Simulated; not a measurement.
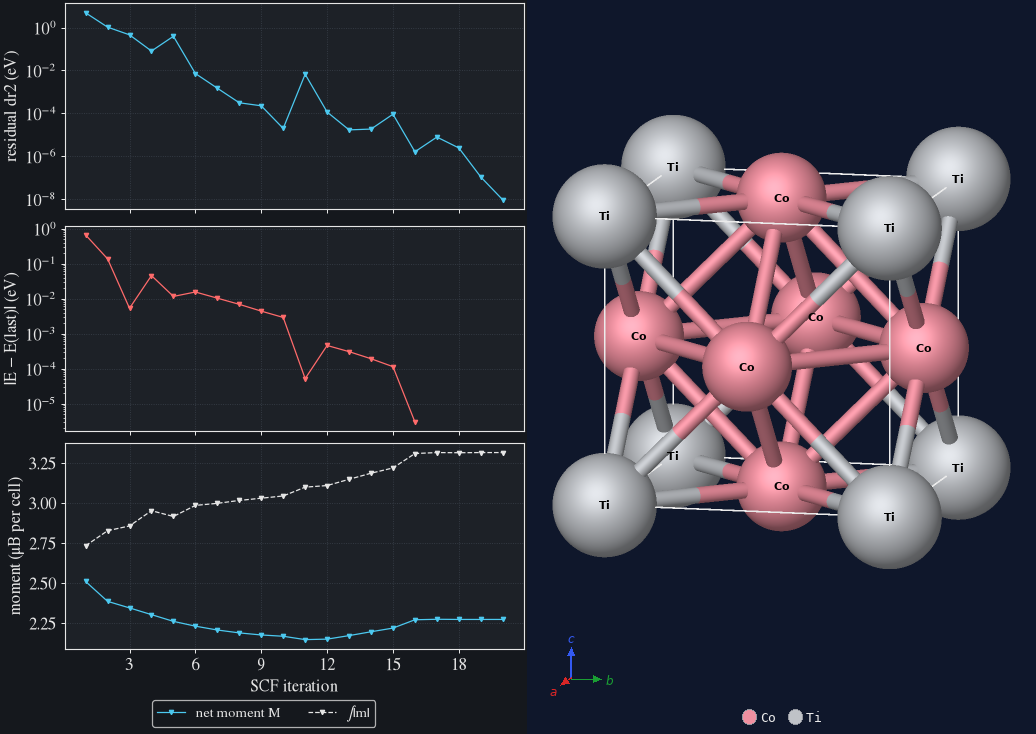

Beside the plot: the structure in its conventional cell.

Convergence history. SCF iterations of a calculation: density residual dr2, distance of the Harris–Foulkes energy from its last value, magnetic moments. The run: TiCo₃ (Pm-3m, 4 atoms in the cell), by DFT, PBE, PAW, plane waves, scalar-relativistic; cutoff 420 eV, 8×8×8 k-mesh, Fermi–Dirac smearing of 0.1 eV, collinear spins. Setting under test: moments ↑↑↑↑ scaled by 0.4, no search for lower states. Energy differences below 3 × 10⁻⁶ eV aren't drawn. dr2 is the charge part; the magnetisation has a residual of its own.

The run converged; it took 20 iterations. The residual falls unevenly and jumps up by a factor of two or more 4 times on the way down, most sharply at step 11 (by a factor of about 300). The program keeps the magnetisation out of the quasi-Newton mixer until iteration 9 and then restarts the mixer with it. From the first spectrum the program read the system as a metal and chose the Kerker preconditioner. The residual starts near 5 and ends near 9 × 10⁻⁹ eV. The net moment goes from 2.5 to 2.3 μB per cell. ∫|m| ends at 3.3 μB.

Time and hardware: the run behind this (4 atoms in its input) took 6.4 s of wall time on 2 threads (processor not recorded). The program was a development build.
